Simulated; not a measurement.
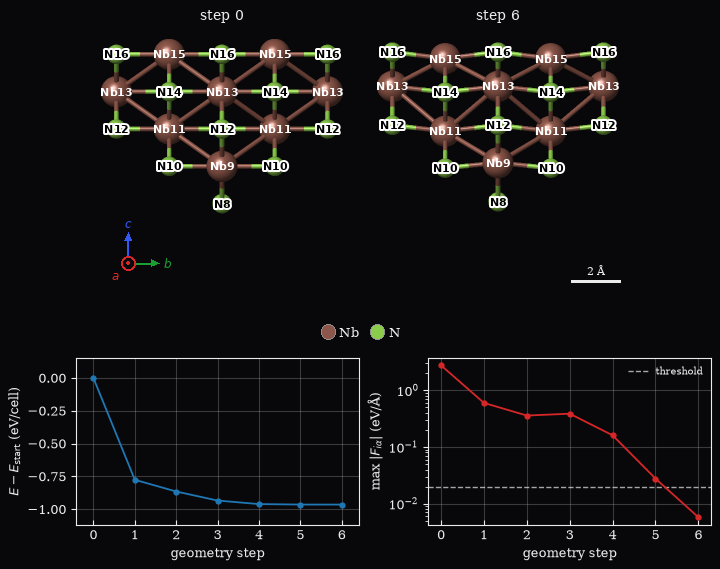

First and last geometry of a relaxation of a slab of composition NbN (cut from the Fm-3m phase), with the history of the run. The picture is a ball-and-stick view of the atoms within 5.0 Å of the atom that moves most (axes of the 3 × 1 repeat of the cell, outlined in the plane, without the vacuum), seen along the a axis.

Case: (1 1 0) slab, atoms relaxed. The slab is the (1 1 0) face of NbN.

These are results of DFT PBEsol, scalar-relativistic, plane waves, PAW, not measurements. (plane-wave cutoff 420 eV; k-point mesh 11 × 8 × 1; occupations gaussian; smearing width 0.1 eV; no spin polarisation; dipole correction; atoms relaxed in a fixed cell; force threshold 0.02 eV/Å; at most 60 steps)

Q: What do the curves and the structures tell?

A: It converged. Over 6 geometry steps the energy falls by 0.964 eV per cell of the calculation. The largest force component goes from 2.8 to 0.0058 eV/Å. The largest moves relative to the structure's centre, 0.22 Å, are those of Nb3 and Nb13. Nb13 goes along the normal (+c). Largest moves by element: Nb 0.22 Å, N 0.15 Å. The cell doesn't change. Among the contacts that change: Nb13–Nb15 3.097 → 2.920 Å, Nb11–Nb13 3.097 → 3.264 Å, Nb9–Nb11 3.097 → 2.985 Å, N14–Nb15 2.190 → 2.087 Å. Bond angles that change, for instance: Nb15–N16–Nb15 180.0° → 166.1°, Nb11–N12–Nb11 180.0° → 167.4°, Nb15–N14–Nb15 90.0° → 95.8°. The run took 8.5 min on 2 threads of Arm Neoverse V2, on a shared host, peak memory 1.1 GiB.

```json
{"step": "0", "E − E(0), meV/atom": "0.00", "largest force component, eV/Å": "2.7565"}
{"step": "1", "E − E(0), meV/atom": "-48.46", "largest force component, eV/Å": "0.5993"}
{"step": "2", "E − E(0), meV/atom": "-54.05", "largest force component, eV/Å": "0.3583"}
{"step": "3", "E − E(0), meV/atom": "-58.36", "largest force component, eV/Å": "0.3864"}
{"step": "4", "E − E(0), meV/atom": "-60.04", "largest force component, eV/Å": "0.1608"}
{"step": "5", "E − E(0), meV/atom": "-60.27", "largest force component, eV/Å": "0.0277"}
{"step": "6", "E − E(0), meV/atom": "-60.28", "largest force component, eV/Å": "0.0058"}
```
